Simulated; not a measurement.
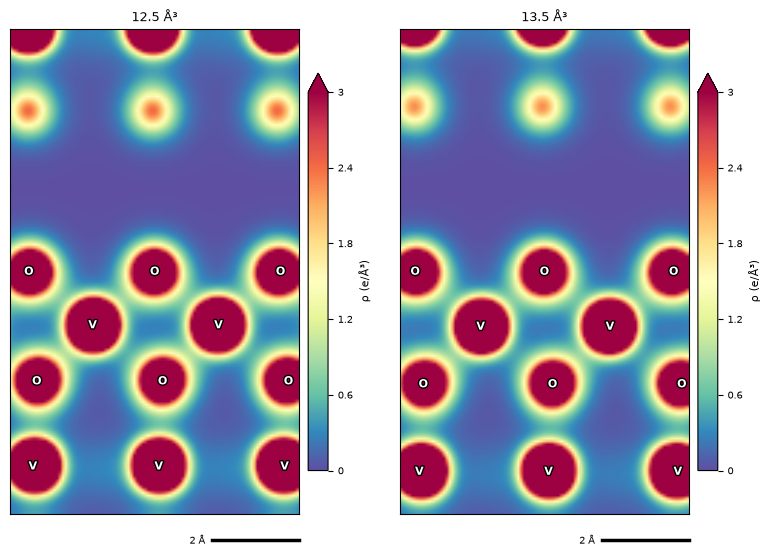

VO₂. The valence electron density of cells scaled evenly to different volumes (given per atom above each panel), on the (011) plane of each (indices in the axes of the cell below), at one length scale and on one colour scale.

A structure from a database of computed crystals, not necessarily the ambient phase; spin-polarised.

Theory: Kohn-Sham DFT of a periodic cell, PBE with D3(BJ), built-in PAW.

Core electrons are frozen (PAW), and the valence fields are smoothed inside the atomic spheres.

The largest cell:

```
CELL_PARAMETERS angstrom
2.97157 0.00000 0.00000
1.15099 7.36713 0.00000
1.30220 -0.00144 7.39900
ATOMIC_POSITIONS crystal
V 0.33290 0.81887 0.48142
V 0.82639 0.51852 0.81947
V 0.17361 0.48148 0.18053
V 0.66710 0.18113 0.51858
O 0.21481 0.63417 0.94617
O 0.82400 0.94611 0.36633
O 0.78519 0.36583 0.05383
O 0.17600 0.05389 0.63367
O 0.13002 0.29622 0.38050
O 0.51860 0.62102 0.29371
O 0.48140 0.37898 0.70629
O 0.86998 0.70378 0.61950
```

| volume (Å³/atom) | V–O contact in the plane (Å) | ρ at its midpoint (e/Å³) | pressure (GPa) | largest moment (μB) | 
| --- | --- | --- | --- | --- |
| 12.46 | 1.829 | 0.969 | −2.5 | 0.80 | 
| 12.72 | 1.841 | ? | ? | ? | 
| 13.50 | 1.878 | 0.856 | −14.6 | 0.85 | 

### Estimate the missing row, and compare with the calculation.

Over the known rows ln ρ falls by 2.53 per Å of V–O distance (the line through the two), which gives 0.940 e/Å³ at 1.841 Å; the calculation gives 0.939 e/Å³. For the pressure, a straight line in volume between the neighbouring rows gives −5.5 GPa; the calculation gives −6.1, lower because pressure rises ever faster on compression. For the largest moment, a straight line in volume between the neighbouring rows gives 0.81 μB; the calculation gives 0.81.

Run times: 3 timed runs behind this (PBE+D3(BJ) single point; inputs of 12 atoms) took 72 to 78 s of wall time each, on 2 threads of AMD EPYC 7B13 (Zen 3). Launch command: `dft run input.yaml --threads 2 --pin off --max-ram 5120MiB --backend cpu --events-out ev --progress --plain --runs-dir out`. The hosts were shared with other jobs. The program was a development build.
